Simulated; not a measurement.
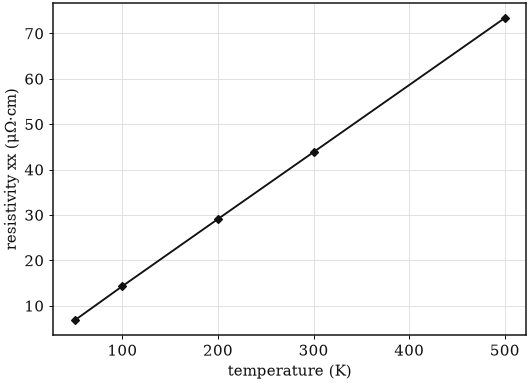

The figure shows the resistivity xx against temperature.

How it was computed, with an electronic-structure code: plane-wave density functional theory, PAW datasets, Methfessel-Paxton smearing 0.2 eV: resistivity and Hall coefficient from the Boltzmann equation with scattering by harmonic phonons alone, displaced supercell. Level: PBE, no spin polarisation.

For which of these solids was it computed?
A. Be₂B, Fm-3m (No. 225), 8.0 Å³/atom
B. NaHg₂, P6/mmm (No. 191), 26.0 Å³/atom
C. TiH₂, I4/mmm (No. 139), 7.2 Å³/atom

B, NaHg₂: resistivity xx from 6.8 μΩ·cm to 73.4 μΩ·cm. The others give: Be₂B, resistivity xx from 0.0 μΩ·cm to 11.5 μΩ·cm; TiH₂, resistivity xx from 0.4 μΩ·cm to 36.4 μΩ·cm.

For Be₂B, limits of the calculation: not converged in the fine mesh; small supercell, couplings not converged in it.

For NaHg₂, limits of the calculation: no spin-orbit coupling, which matters for these elements; not converged in the fine mesh; small supercell, couplings not converged in it.

For TiH₂, limits of the calculation: not converged in the fine mesh; small supercell, couplings not converged in it.

Time and hardware: 3 timed runs behind this (PBE phonon) took 43 s to 3.7 min of wall time each, on 8 threads of Arm Neoverse V1 or Arm Neoverse V2. Launch command: `dft run input.yaml --threads 8 --pin off --max-ram 15360MiB --backend cpu --events-out ev --progress --plain --runs-dir out`. The hosts were shared with other jobs. The program was a development build.
